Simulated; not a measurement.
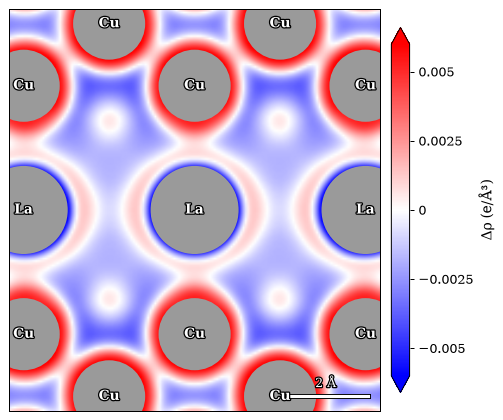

LaCu5: difference of two self-consistent densities at the same geometry, ρ(LDA) − ρ(PBE), on the (110) plane of the conventional cell. Grey discs cover the cores, where the PAW densities can't be compared. Cores are masked to 1.0 Å (La) and 0.9 Å (Cu).

Space group P6/mmm. The cell comes from a database of computed structures, not from a measurement.

Both runs: unnamed code, scalar-relativistic, plane waves and PAW, same cutoff, k-points and PAW files (made with PBE).

```cif
data_structure
_symmetry_space_group_name_H-M 'P 1'
_symmetry_Int_Tables_number 1
_cell_length_a 5.1285
_cell_length_b 5.1285
_cell_length_c 4.0736
_cell_angle_alpha 90.000
_cell_angle_beta 90.000
_cell_angle_gamma 120.000
_cell_volume 92.79
loop_
_atom_site_label
_atom_site_type_symbol
_atom_site_fract_x
_atom_site_fract_y
_atom_site_fract_z
_atom_site_occupancy
La1 La 0.00000 0.00000 0.00000 1
Cu1 Cu 0.00000 0.50000 0.50000 1
Cu2 Cu 0.33333 0.66667 0.00000 1
Cu3 Cu 0.66667 0.33333 0.00000 1
Cu4 Cu 0.50000 0.00000 0.50000 1
Cu5 Cu 0.50000 0.50000 0.50000 1
```

### What differs between the two levels of theory?

Against PBE, and outside the masked cores, the largest gain lies at the edge of the masked core of Cu, and the largest loss lies at the edge of the masked core of La. Bader charges are La +1.38 and Cu −0.28 e with PBE and La +1.37 and Cu −0.27 e with LDA. Among metals such charges hang on how the charge between the atoms is shared out. At this volume the pressure is 4 GPa with PBE and −6 GPa with LDA.

Run times: 52 s (LDA) and 59 s (base cell), on 2 threads of Arm Neoverse N1, with other jobs on the host.
